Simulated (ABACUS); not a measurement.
## Energy of W along an even scaling of the cell

System: W (Fm-3m, 1 atom in the cell).
Method: Kohn-Sham DFT of a periodic cell, PBE, PseudoDojo NC SR 0.4.1 PBE standard, no spin polarisation (ABACUS 3.10.1).

The 7 runs differ only in the geometry, by an even scaling of the cell at fixed fractional positions. The structure derives from an entry of the Crystallography Open Database.

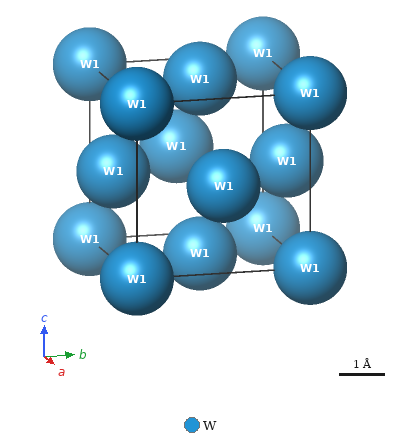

Figure 1. The structure of run 4 (spheres-only view of the cell 4 times as large as that of the calculation, set on its symmetry axes, seen slightly off an axis; atoms are numbered from 1 in the order of the input).

**The input of run 4**
```
INPUT_PARAMETERS
suffix              W
calculation         scf
basis_type          pw
pseudo_dir          ./
symmetry            1
dft_functional      pbe
ecutwfc             74
pseudo_rcut         10
nspin               1
nbands              11
ks_solver           dav
smearing_method     fd
smearing_sigma      0.00367493
scf_thr             1e-08
scf_nmax            100
mixing_type         broyden
mixing_beta         0.7
cal_force           1
cal_stress          1
kpar                4
```

**File STRU of run 4**
```
ATOMIC_SPECIES
W 183.8400 W.upf

LATTICE_CONSTANT
1.8897261246

LATTICE_VECTORS
0.0000000000 2.0300000000 2.0300000000
2.0300000000 0.0000000000 2.0300000000
2.0300000000 2.0300000000 0.0000000000

ATOMIC_POSITIONS
Direct

W
0.0
1
0.0000000000 0.0000000000 0.0000000000 1 1 1
```

**File KPT of run 4**
```
K_POINTS
0
Gamma
11 11 11 0 0 0
```

Command:
```bash
OMP_NUM_THREADS=1 mpirun -np 4 abacus > log
```

Run 2 differs from it as follows:
```diff
-0.0000000000 2.0300000000 2.0300000000
-2.0300000000 0.0000000000 2.0300000000
-2.0300000000 2.0300000000 0.0000000000
+0.0000000000 2.0025642044 2.0025642044
+2.0025642044 0.0000000000 2.0025642044
+2.0025642044 2.0025642044 0.0000000000
```

**Results, with one run withheld**

| run | volume per atom (Å³) | free energy per atom, from the lowest run given (meV) | pressure (GPa) |
| --- | --- | --- | --- |
| 1 | 15.727 | 31.35 | 14.45 |
| 2 | 16.062 | ? | ? |
| 3 | 16.396 | 0.00 | 0.95 |
| 4 | 16.731 | 4.07 | −4.77 |
| 5 | 17.065 | 19.48 | −9.90 |
| 6 | 17.400 | 45.04 | −14.54 |
| 7 | 17.735 | 79.65 | −18.62 |

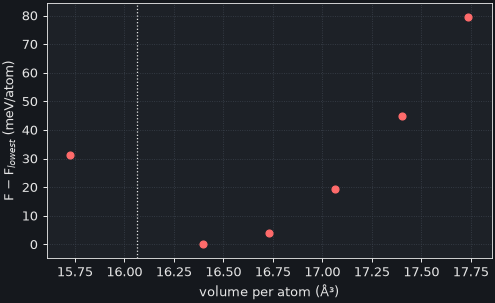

Figure 2. Free energy per atom of the runs given; the dotted line marks run 2.

Fit the runs given and predict run 2.

A cubic polynomial in V^(−2/3) (the Birch–Murnaghan form), fitted to the 6 runs given, misses them by at most 0.02 meV per atom. With x = V^(−2/3) − 0.15233 Å⁻², it reads F = 7.1311 − 6402.3 x + 1.3973e+06 x² + 2.5386e+06 x³ (meV per atom). At run 2 it gives 8.55 meV per atom, and the run itself gives 8.61. The slope of the fit gives a pressure −dF/dV of 7.37 GPa there, and the run prints 7.34 GPa. The fit has its minimum at 16.450 Å³ per atom, where V d²F/dV² gives 293 GPa: the bulk modulus at this level, since symmetry fixes the shape and the positions.

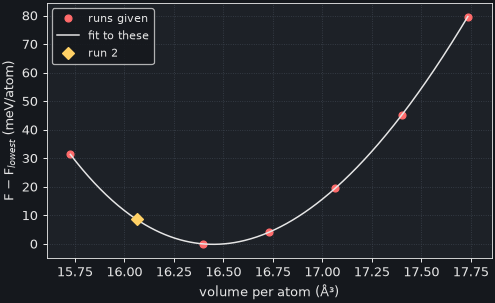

Figure 3. The fit and the withheld run.

**Some lines of the output (run 2)**
```
[...]
                          Volume (Bohr^3) = 108.389
                             Volume (A^3) = 16.0616
 E_Fermi        1.6279702740         22.1496719004
 E_Fermi        1.5966672091         21.7237718534
 E_Fermi        1.5973086421         21.7324989970
 E_Fermi        1.5969659216         21.7278360449
 E_Fermi        1.5968752325         21.7266021577
 E_KS(sigma->0) -151.6705050673      -2063.5830874529
 E_Fermi        1.5968817321         21.7266905882
 final etot is -2063.5871205 eV
 EFERMI = 21.726690588 eV
 TOTAL-PRESSURE: 73.381738 KBAR
 !FINAL_ETOT_IS -2063.5871205460221063 eV
```

Notes: Spin–orbit coupling is left out, which matters for W.

Timing: 7 timed runs behind this (PBE equation of state) took 4.7 to 8.5 s of wall time each (median 8 s), on 4 MPI ranks of Intel Xeon Platinum 8259CL (Skylake/Cascade Lake). The hosts were shared with other jobs, which can slow a run.
